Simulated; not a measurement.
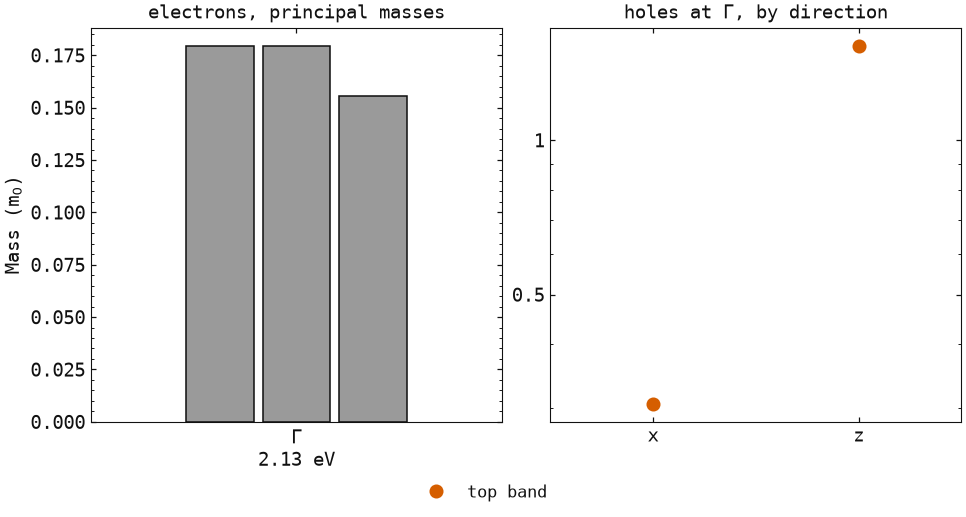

Effective masses at the band extrema of wurtzite ZnS, space group P6_3mc, 4 atoms in the cell, in a cell relaxed beforehand (a = 3.782 Å, c = 6.209 Å (hexagonal axes)), in units of the free-electron mass, from finite differences of the levels. Left, the three principal masses of each conduction valley, with its energy above the valence top; right, the masses of the band at the valence top. Each mass comes from the mean inverse mass of a pair of spin states, which spin-orbit coupling splits away from the extremum where the crystal has no centre of inversion.

PBEsol, built-in PAW set, spin-orbit coupling, no magnetisation, 8×8×4 k mesh, 420 eV cutoff, fixed occupations.

### What are the masses of the lowest valley?

It lies at Γ, 2.13 eV above the valence top, with one mass of 0.155 and two of 0.179. Its 1 equivalent valley gives a density-of-states mass N^(2/3) (m1 m2 m3)^(1/3) = 0.171.

### How do the hole masses depend on direction?

Along x (in the plane) 0.306; along z (along c) 1.53.

Not shown: a further valence band at Γ, 0.029 eV under the top.

The PAW data sets were made with another functional. LDA, GGA and most meta-GGA functionals understate gaps. The usual form of ZnS is zincblende, though both occur. An understated gap makes light masses too light.

The run behind this (4 atoms in its input) took 21 s (wall time) on 2 threads of Intel Xeon Platinum 8488C (Sapphire Rapids), with a peak memory of 0.53 GiB. Command: `dft run input.yaml --threads 2 --pin off --max-ram 6144MiB --backend cpu --events-out ev --progress --plain --runs-dir out`. The host was shared, so the time is rough. The program was a development build.
